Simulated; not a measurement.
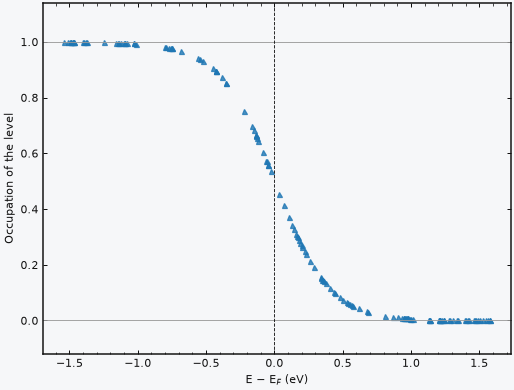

Occupations of the one-electron levels of the k mesh against their energy, from a run on TaN, space group I4mm (No. 107), 2 atoms in the cell, with the program.

Which smearing scheme was used (Fermi-Dirac, Gaussian, Methfessel-Paxton or cold), and about what width?

Fermi-Dirac smearing with a width of 0.2 eV. The occupations stay between 0 and 1 and have long exponential tails; the slope at the Fermi level is 1/(4 × width).

Is that width safe?

It is wide: energies, forces and moments pick up smearing errors, and small gaps get partly filled, so it should be reduced or extrapolated to zero width.

The run behind this (2 atoms in its input) took 1.1 s (wall time) on one thread of AMD EPYC 9R45 (Zen 5). The host was shared with other jobs. The program was a development build.
